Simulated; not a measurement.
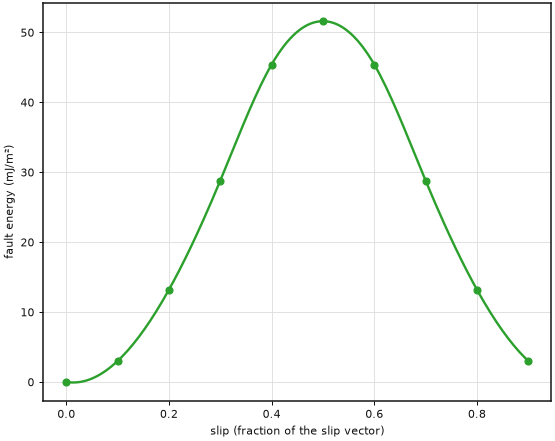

The plot gives the computed fault energy against slip for Sn, space group I4/mmm (No. 139).

Cell as given: a = 3.414 Å, b = 3.235 Å, c = 10.948 Å, α = 90.00°, β = 85.62°, γ = 61.72°; 4 atoms.

Method: rigid slide of a crystal across a plane by tilting cell vector c, one fault a cell, unrelaxed, by plane-wave density functional theory with PAW datasets, free energies less that of the undisturbed cell; scalar-relativistic. Level: PBEsol, no spin polarisation.

- wave cutoff: 420 eV
- k mesh: 20×21×6
- occupations: Gaussian
- smearing width: 0.15 eV
- k shift: (0, 0, 0) (mesh steps)
- start: relaxed
- height of the cut: 0 (fraction of cell vector c)
- slip vector: (0, 1) (multiples of cell vectors a and b)

The points at slip 0.6, 0.7, 0.8 and 0.9 follow from computed ones by symmetry.

Tabulate the plotted points.

| slip (fraction of the slip vector) | fault energy (mJ/m²) |
| --- | --- |
| 0.0 | 0.0 |
| 0.1 | 3.0 |
| 0.2 | 13.2 |
| 0.3 | 28.8 |
| 0.4 | 45.4 |
| 0.5 | 51.6 |
| 0.6 | 45.4 |
| 0.7 | 28.8 |
| 0.8 | 13.2 |
| 0.9 | 3.0 |

Run times: 6 of the runs behind this (PBEsol single point; inputs of 4 atoms) needed 35 to 50 s of wall time each (median 38 s), on 2 threads of AMD EPYC 9R45 (Zen 5). Launch command: `dft run input.yaml --threads 2 --pin off --max-ram 5120MiB --backend cpu --events-out ev --progress --plain --runs-dir out`. The hosts were shared, and the program was a development build.
